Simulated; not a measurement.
System: Rh, space group Fm-3m (No. 225).

Starting cell:
```xyz
1
Lattice="0.0000 1.9179 1.9179 1.9179 0.0000 1.9179 1.9179 1.9179 0.0000" Properties=species:S:1:pos:R:3 pbc="T T T"
Rh    0.0000    0.0000    0.0000
```

Computed with an electronic-structure code: volume and cell lengths of one structure relaxed by several density functionals; plane waves with PAW datasets, Γ-centred k mesh. All runs: no spin polarisation.

- occupations: Gaussian
- smearing width: 0.1 eV

The space group named is that of the starting cell.

Predict the volume by functional. The cases: PBE; PBEsol; PBE+D3(BJ).

PBEsol gives 13.501 Å³/atom, PBE+D3(BJ) 13.647 Å³/atom and PBE 14.045 Å³/atom.

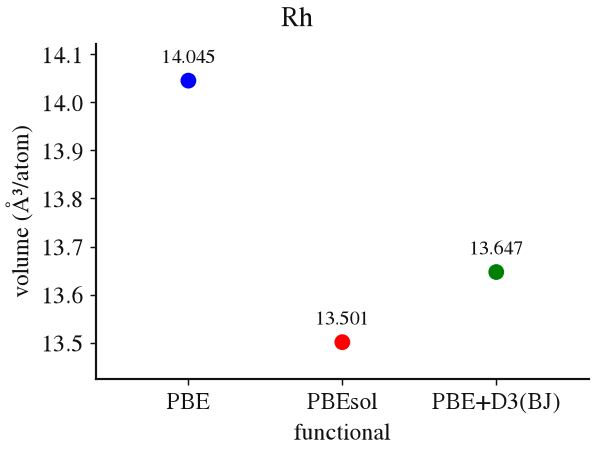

Run times: 3 of the runs behind this took 2.2 to 13 s of wall time each, on 1 to 4 threads of Arm Neoverse V1 or Arm Neoverse V2. The hosts were shared, so the times are rough. The program was a development build.
